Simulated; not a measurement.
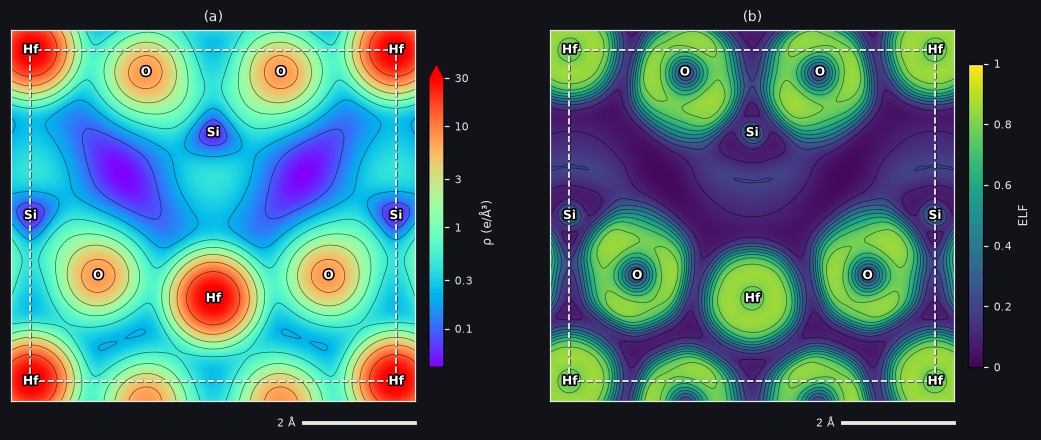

The picture shows: HfSiO$_{4}$. (a) valence pseudo-density; (b) electron localisation function on the (100) plane of the conventional cell.

Space group I4₁/amd; a cell that goes back to a database of computed crystals (as listed there, or changed since), not necessarily the ambient phase.

Computed with DFT PBEsol, scalar-relativistic, plane waves, PAW.

Core electrons are frozen (PAW), and the valence fields are smoothed inside the atomic spheres.

Question: What does the map show?

Answer: Atoms in the plane: Hf, Si and O. Si–O (1.63 Å): ρ at the midpoint is about 1.2 e/Å³; the ELF peaks at about 0.85 between the atoms (a shared but strongly polarised pair). Hf–O (2.11 Å): ρ is about 0.69 e/Å³ halfway; the ELF peaks at about 0.85 in the valence shell of O, 0.6 Å from its nucleus, and drops to about 0.15 between the two atoms: no localised pair shows between them. Hf–O (2.25 Å): the density is about 0.49 e/Å³ at the midpoint; the ELF peaks at about 0.85 in the valence shell of O, 0.6 Å from its nucleus, and drops to about 0.15 between the two atoms: no shared electron pair shows on this line. Between the atoms the lowest density in this plane is 0.04 e/Å³. The features right at Hf lie inside the PAW spheres, where the map follows smoothed inner orbitals and isn't to be read closely.

Question: Does the calculation make it a metal, or give it a gap?

Answer: It is gapped, with a Kohn–Sham gap of 5.4 eV on the k-point mesh, an upper bound to the gap of this method.

The PBEsol cell relaxation behind this (12 atoms in its input) took 14 s on 8 threads of AMD EPYC 9B14 (Zen 4), with a peak memory of 0.9 GiB. Command: `dft run input.yaml --threads 8 --pin off --max-ram 16384MiB --backend cpu --events-out ev --progress --plain --runs-dir out`. The host was shared, so the time is rough. The program was a development build.
